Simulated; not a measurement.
**Nudged elastic band, with input and output: B$_{8}$As$_{7}$ (charge +3) (part 3 of 3)**

The same run, continued: B$_{8}$As$_{7}$ (defect cell, 15 atoms in the cell, total charge +3); DFT PBEsol, scalar-relativistic, plane waves, PAW, no spin polarisation; cutoff 420 eV, 4×4×4 k-mesh, Gaussian smearing of 0.05 eV. The structure derives from an entry of the Crystallography Open Database. The run did not end well. It belongs to a series of runs on one base structure; here: band between the two ends.

Geometry of the input (Å; fractional positions):
```
0.0000  4.7679  -4.7679
4.7679  4.7679  0.0000
4.7679  0.0000  -4.7679
B  -0.0206  -0.0206  0.5619
B  -0.0038  0.5013  0.5013
B  0.5013  -0.0038  0.5013
B  0.5013  0.5013  0.5013
B  -0.0206  -0.0206  0.9794
B  -0.0206  0.5619  0.9794
B  0.5619  -0.0206  0.9794
B  0.5013  0.5013  0.9962
As 0.1305  0.6195  0.1305
As 0.6195  0.1305  0.1305
As 0.6195  0.6195  0.1305
As 0.1305  0.1305  0.6195
As 0.1305  0.6195  0.6195
As 0.6195  0.1305  0.6195
As 0.6250  0.6250  0.6250
```

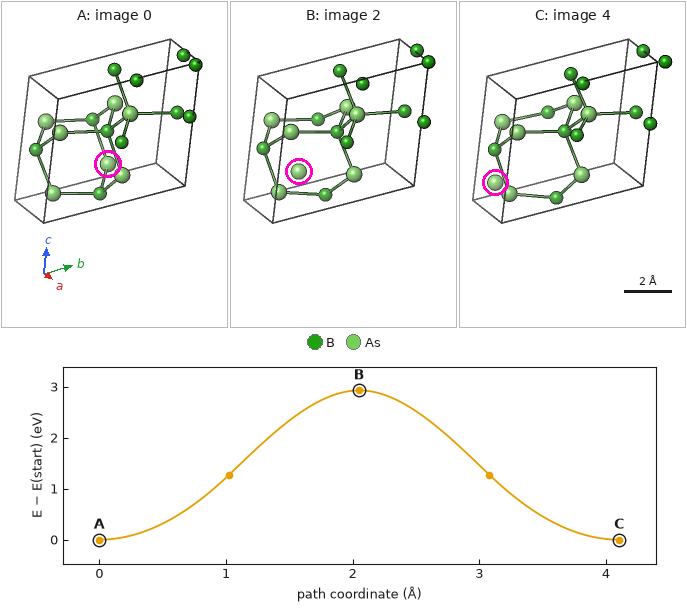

Fig. 1: Images of the last band (counted from 0; ball-and-stick, reduced simulation cell, seen slightly off an axis), with the moving atom and its periodic copies ringed, above the energy along the path; the line is a cubic interpolation that uses the forces. The highest image is number 2, 2.929 eV above the start and 2.929 eV above the end (the climbing image); start and end have the same energy. The path is 4.10 Å long, and As9 moves most (3.37 Å). The band had not converged after 5 iterations.

```
Step failed. What follows is not a result of the run: it is the report of the last solve that finished, which converged after 8 SCF iterations.
Free energy (F): -34934.182627 eV
Harris-Foulkes:  -34934.182627 eV  (|F-HF|=5.54e-9)
Internal energy: -34934.177637 eV  (E = F + TS)
E sigma→0 (E₀):  -34934.180132 eV
Entropy (-TS):   -0.004990 eV (-0.333 meV/atom)
Fermi energy:    8.477444 eV
--- Per-component energies (eV) ---
  E_band       = -1670.639580
  E_kinetic    = 1045.705713
  E_local      = -13365.895238  (includes V_loc(G=0)·N_el)
  E_nonlocal   = -4572.258543
  E_hartree    = 7229.046090
  E_xc         = -767.795864
  E_vxc        = -809.881503  (∫ρ·V_xc dr)
  E_paw        = -13167.109001  (= ΣΔE_a)
  E_vpaw       = 1573.595593  (= ΣTr[D̂ρ^β])
  E_aug_tail   = 0.000043  (compensation charges beyond the density's cutoff)
  E_ewald      = -11342.753525
  E_core_change = 6.882688  (= ΣΔE_core)
  E_smearing   = -0.004990  (= −TS)
  E_closure    = 0.000000  (closes the sum)
  E_deformation_potential = 47.751908  (in the stress; not in F)
  Σ components = -34934.182627   (vs F -34934.182627, Δ=0.00e0)
--- Forces (eV/Å), atoms counted from 1 ---
  atom   1  B     -0.00214824     0.08563442     0.10932895
  atom   2  B      0.41934535    -0.11546102    -0.27919313
  atom   3  B      0.06276271     0.06276282     0.14652204
  atom   4  B      0.04823880     0.04823897    -0.02010402
  atom   5  B      0.83374680     0.83374680    -0.01984431
  atom   6  B     -0.15148231    -0.15148234     0.27588616
  atom   7  B      0.08563422    -0.00214843     0.10932908
  atom   8  B     -0.11546125     0.41934523    -0.27919306
  atom   9  As    -1.69513389    -1.69513380     0.22197399
  atom  10  As     0.02035008     0.09193737     0.01801078
  atom  11  As     0.10638717     0.21461034    -0.15687520
  atom  12  As     0.09193704     0.02034985     0.01801074
  atom  13  As     0.21461031     0.10638714    -0.15687515
  atom  14  As    -0.00967930    -0.00967939    -0.09243521
  atom  15  As     0.09090837     0.09090805     0.10551390
  max |Σ_I F_I| component: 5.56e-5 eV/Å
--- Band table (eV; the first three rows and the last of 36) ---
  k-point 0: bands = ["-26.5490", "-26.5147", "-26.5036", "-26.4399", "-26.4382", "-26.2331", "-26.2299", "-26.2258", "-26.2193", "-26.2130", "-26.2111", "-26.2010", "-26.1977", "-26.1925", "-26.1915", "-26.1914", "-26.1903", "-26.1880", "-26.1862", "-26.1821", "-26.1793", "-26.1768", "-26.1752", "-26.1720", "-26.1701", "-26.1449", "-26.1331", "-26.1268", "-26.1162", "-26.1134", "-26.0434", "-26.0404", "-26.0402", "-26.0235", "-26.0196", "-5.5152", "-3.0409", "-2.9654", "-2.8094", "-2.1994", "-1.7148", "-1.7094", "0.2629", "0.9246", "1.0430", "1.1210", "1.9183", "2.0101", "2.4544", "5.5337", "5.5746", "5.8945", "5.8988", "6.1013", "6.3158", "6.6563", "7.2283", "7.2442", "7.8338", "8.0816", "8.7192", "8.7396", "8.7892", "9.0120", "10.7087", "11.2258", "11.2429", "11.4246", "11.6368", "11.6718", "11.9086", "12.0363", "12.0867", "12.4628", "12.6471", "12.7281", "13.5771", "13.5980"]
  k-point 1: bands = ["-26.5490", "-26.5147", "-26.5036", "-26.4399", "-26.4382", "-26.2325", "-26.2303", "-26.2251", "-26.2197", "-26.2127", "-26.2113", "-26.2002", "-26.1962", "-26.1923", "-26.1916", "-26.1912", "-26.1905", "-26.1892", "-26.1873", "-26.1816", "-26.1796", "-26.1767", "-26.1753", "-26.1718", "-26.1700", "-26.1452", "-26.1331", "-26.1271", "-26.1163", "-26.1135", "-26.0434", "-26.0405", "-26.0403", "-26.0235", "-26.0196", "-5.2825", "-3.5410", "-3.0053", "-2.6925", "-2.3534", "-2.1785", "-1.8162", "0.7548", "1.2748", "1.4881", "1.5930", "2.2668", "2.4131", "3.0262", "4.7857", "5.1778", "5.3632", "5.8471", "6.0483", "6.3076", "6.3846", "6.6574", "6.8791", "7.2945", "7.5145", "7.7816", "8.4298", "8.5624", "8.7368", "10.6629", "11.3130", "11.3844", "11.5824", "11.7513", "12.0119", "12.4394", "12.5218", "12.8173", "12.9638", "13.0456", "13.2163", "13.5255", "14.1398"]
  k-point 2: bands = ["-26.5490", "-26.5146", "-26.5036", "-26.4399", "-26.4381", "-26.2314", "-26.2311", "-26.2243", "-26.2202", "-26.2121", "-26.2120", "-26.1993", "-26.1929", "-26.1928", "-26.1919", "-26.1916", "-26.1909", "-26.1908", "-26.1886", "-26.1809", "-26.1803", "-26.1765", "-26.1755", "-26.1717", "-26.1699", "-26.1455", "-26.1331", "-26.1273", "-26.1163", "-26.1136", "-26.0435", "-26.0406", "-26.0404", "-26.0236", "-26.0197", "-4.7701", "-4.3553", "-2.8167", "-2.6777", "-2.4271", "-2.4131", "-2.1315", "1.2190", "1.6110", "1.7474", "1.9516", "2.8843", "3.4189", "4.2048", "4.4864", "4.5266", "4.6823", "5.0025", "5.1359", "5.4737", "6.3815", "6.4777", "6.6208", "6.8279", "7.1038", "7.6975", "8.2737", "8.3552", "8.6960", "9.7370", "11.3866", "11.7766", "11.8184", "11.9431", "12.1595", "12.2467", "12.4697", "12.6709", "12.9128", "14.2458", "14.5459", "14.8140", "15.3261"]
  k-point 35: bands = ["-26.5490", "-26.5146", "-26.5036", "-26.4399", "-26.4382", "-26.2329", "-26.2299", "-26.2256", "-26.2188", "-26.2130", "-26.2111", "-26.2008", "-26.1977", "-26.1925", "-26.1911", "-26.1909", "-26.1900", "-26.1875", "-26.1868", "-26.1819", "-26.1789", "-26.1773", "-26.1760", "-26.1719", "-26.1697", "-26.1456", "-26.1329", "-26.1274", "-26.1161", "-26.1136", "-26.0438", "-26.0406", "-26.0404", "-26.0236", "-26.0198", "-4.6586", "-4.5066", "-2.7142", "-2.6076", "-2.4628", "-2.4412", "-2.2135", "1.2099", "1.5003", "1.8127", "2.0808", "2.9844", "3.1805", "4.1277", "4.4858", "4.7362", "4.8027", "5.0041", "5.0283", "5.5730", "6.4178", "6.4717", "6.7001", "6.7496", "7.2372", "7.3434", "7.8197", "8.5364", "8.6387", "10.0391", "11.5727", "11.6059", "11.6577", "12.0629", "12.3525", "12.3811", "12.5954", "12.6573", "12.9066", "13.8852", "14.3542", "14.6114", "15.3772"]
End of that report.
this run last wrote the band of iteration 5 to [file]
Error: NEB band did not converge after 5 iterations: max|band force component| = 4.54e-1 eV/Å (threshold 5.0e-2); raise `neb.max_iterations` in a new run, which can start from the last band evaluated (`neb.initial_path`, with `crystal.atoms` and `neb.final_atoms` set to its first and last images), add images, or start from endpoints closer to local minima. Where this run's directory can be resumed (`checkpoint.write`), a resume goes on for up to `neb.max_iterations` more; to start a new run from the last band, take its images' positions from the `neb_iteration` event of iteration 5 (`data.images[].positions_ang`), in the event stream of the run that computed that iteration (not this run's, if it was resumed behind it). With `checkpoint.write`, `steps/00-neb/state/checkpoint.json` in the run directory holds the last saved band, under `neb.evaluated.images[].positions_ang` (a band under a hybrid functional on support functions is neither saved nor resumed: `neb.initial_path` says where its path is): check the last entry of `neb.iterations` there, which is earlier than 5 if that iteration was not saved or its write failed. If the band's step has no `state` directory and holds `state.next`, a write was cut short, and the file is under `state.next` instead (behind a loss of power it can be under `state.prev`)
this run wrote the band of iteration 5 to [file] as well, whether or not its events were kept: a new run's `neb.initial_path` can list its `images[].positions_ang`
a run's events are kept only if it was started with --events-out <file>, and are in that file
```

### The last band as extended XYZ (Å, eV, eV/Å)
```
15
Lattice="0.0000 4.7679 -4.7679 4.7679 4.7679 0.0000 4.7679 0.0000 -4.7679" Properties=species:S:1:pos:R:3:forces:R:3 image=0 energy=-34935.45897
B     2.5806   -0.1967   -2.5806   -0.0009   0.0009   0.0009
B     4.7800    2.3718   -2.3718   -0.0002   0.0002  -0.0002
B     2.3718    2.3718   -4.7800    0.0002   0.0002   0.0002
B     4.7800    4.7800   -4.7800   -0.0002  -0.0002   0.0002
B     4.5712   -0.1967   -4.5712    0.0009   0.0009  -0.0009
B     7.3485    2.5806   -4.5712   -0.0009  -0.0009  -0.0009
B     4.5712    2.5806   -7.3485    0.0009  -0.0009   0.0009
B     7.1397    4.7800   -7.1397    0.0002  -0.0002  -0.0002
As    3.5759    3.5759   -1.2448    0.0000   0.0000  -0.0018
As    1.2448    3.5759   -3.5759    0.0018   0.0000   0.0000
As    3.5759    5.9070   -3.5759    0.0000  -0.0018   0.0000
As    3.5759    1.2448   -3.5759    0.0000   0.0018   0.0000
As    5.9070    3.5759   -3.5759   -0.0018   0.0000   0.0000
As    3.5759    3.5759   -5.9070    0.0000   0.0000   0.0018
As    5.9598    5.9598   -5.9598    0.0000   0.0000   0.0000
15
Lattice="0.0000 4.7679 -4.7679 4.7679 4.7679 0.0000 4.7679 0.0000 -4.7679" Properties=species:S:1:pos:R:3:forces:R:3 image=1 energy=-34934.18263
B     2.5946   -0.0478   -2.5201    0.1155  -0.4193  -0.2792
B     4.6912    2.2799   -2.3857   -0.0856   0.0021   0.1093
B     2.3977    2.3977   -4.9230   -0.0628  -0.0628   0.1465
B     4.8044    4.8044   -4.6778   -0.0482  -0.0482  -0.0201
B     4.4924   -0.2755   -4.7789   -0.8337  -0.8337  -0.0198
B     7.2693    2.5015   -4.3013    0.1515   0.1515   0.2759
B     4.7201    2.5946   -7.2880   -0.4193   0.1155  -0.2792
B     7.0477    4.6912   -7.1535    0.0021  -0.0856   0.1093
As    3.0185    3.0185   -1.3465    1.6951   1.6951   0.2220
As    1.2181    3.5987   -3.7793   -0.0919  -0.0204   0.0180
As    3.6643    5.8674   -3.3658   -0.2146  -0.1064  -0.1569
As    3.5987    1.2181   -3.7793   -0.0203  -0.0919   0.0180
As    5.8674    3.6643   -3.3658   -0.1064  -0.2146  -0.1569
As    3.6573    3.6573   -5.9269   -0.0909  -0.0909   0.1055
As    5.9205    5.9205   -5.9662    0.0097   0.0097  -0.0924
15
Lattice="0.0000 4.7679 -4.7679 4.7679 4.7679 0.0000 4.7679 0.0000 -4.7679" Properties=species:S:1:pos:R:3:forces:R:3 image=2 energy=-34932.53030
B     2.5240    0.0764   -2.4127    0.0597  -0.0398  -0.1012
B     4.6915    2.2439   -2.4127    0.0398  -0.0597  -0.1012
B     2.3839    2.3839   -4.9711    0.0000   0.0000   0.0064
B     4.7679    4.7679   -4.6584    0.0000   0.0000  -0.0016
B     4.7679    0.0000   -4.7633    0.0000   0.0000   0.0263
B     7.1518    2.3839   -4.3003    0.0000   0.0000   0.4544
B     4.8443    2.5240   -7.1805   -0.0398   0.0597  -0.1012
B     7.0117    4.6915   -7.1805   -0.0597   0.0398  -0.1012
As    2.3839    2.3839   -1.5185    0.0000   0.0000   0.4348
As    1.2153    3.5526   -3.8037   -0.1382   0.1382  -0.2456
As    3.6772    5.8586   -3.3330   -0.0125   0.0125  -0.0209
As    3.5526    1.2153   -3.8037    0.1382  -0.1382  -0.2456
As    5.8586    3.6772   -3.3330    0.0125  -0.0125  -0.0209
As    3.6553    3.6553   -5.9436    0.0069   0.0069   0.0088
As    5.8805    5.8805   -5.9436   -0.0069  -0.0069   0.0088
15
Lattice="0.0000 4.7679 -4.7679 4.7679 4.7679 0.0000 4.7679 0.0000 -4.7679" Properties=species:S:1:pos:R:3:forces:R:3 image=3 energy=-34934.18263
B     2.4880    0.0766   -2.3857   -0.0021   0.0856   0.1093
B     4.8157    2.1732   -2.5201    0.4193  -0.1155  -0.2792
B     2.3702    2.3702   -4.9230    0.0628   0.0628   0.1465
B     4.7314    4.7314   -4.6778    0.0482   0.0482  -0.0201
B     5.0434    0.2755   -4.7789    0.8337   0.8337  -0.0198
B     7.0343    2.2664   -4.3013   -0.1515  -0.1515   0.2759
B     4.8445    2.4880   -7.1535    0.0856  -0.0021   0.1093
B     6.9411    4.8157   -7.2880   -0.1155   0.4193  -0.2792
As    1.7493    1.7493   -1.3465   -1.6951  -1.6951   0.2220
As    1.1692    3.5497   -3.7793    0.0204   0.0919   0.0180
As    3.6683    5.8715   -3.3658    0.1064   0.2146  -0.1569
As    3.5497    1.1692   -3.7793    0.0919   0.0204   0.0180
As    5.8715    3.6683   -3.3658    0.2146   0.1064  -0.1569
As    3.6153    3.6153   -5.9662   -0.0097  -0.0097  -0.0924
As    5.8784    5.8784   -5.9269    0.0909   0.0909   0.1055
15
Lattice="0.0000 4.7679 -4.7679 4.7679 4.7679 0.0000 4.7679 0.0000 -4.7679" Properties=species:S:1:pos:R:3:forces:R:3 image=4 energy=-34935.45897
B     2.3961   -0.0121   -2.3718   -0.0002   0.0002  -0.0002
B     4.9645    2.1873   -2.5806   -0.0009   0.0009   0.0009
B     2.3961    2.3961   -4.7800   -0.0002  -0.0002   0.0002
B     4.7558    4.7558   -4.7800    0.0002   0.0002   0.0002
B     4.9645    0.1967   -4.5712   -0.0009  -0.0009  -0.0009
B     6.9552    2.1873   -4.5712    0.0009   0.0009  -0.0009
B     4.7558    2.3961   -7.1397    0.0002  -0.0002  -0.0002
B     6.9552    4.9645   -7.3485    0.0009  -0.0009   0.0009
As    1.1920    1.1920   -1.2448    0.0000   0.0000  -0.0018
As    1.1920    3.5231   -3.5759    0.0000  -0.0018   0.0000
As    3.6287    5.9598   -3.5759    0.0018   0.0000   0.0000
As    3.5231    1.1920   -3.5759   -0.0018   0.0000   0.0000
As    5.9598    3.6287   -3.5759    0.0000   0.0018   0.0000
As    3.5759    3.5759   -5.9598    0.0000   0.0000   0.0000
As    5.9598    5.9598   -5.9070    0.0000   0.0000   0.0018
```

### Outcome

```csv
quantity,value
outcome,not converged
"highest image above the start (band not converged)",2.929 eV
"highest image above the end",2.929 eV
wall time,4.8 min (CPU time 14 min)
peak memory,2 GiB
```

### What went wrong

The run did not converge: “NEB band did not converge after 5 iterations: max|band force component| = 4.54e-1 eV/Å (threshold 5.0e-2); raise `neb.max_iterations` in a new run, which can start from the last band evaluated (`neb.initial_path`, with `crystal.atoms` and `neb.final_atoms` set to its first and last images), add images, or start from endpoints closer to local minima …” Its last values aren't those of a finished run.

Hardware used: 4 threads of Arm Neoverse V2. The host was shared with other jobs. The program was a development build.
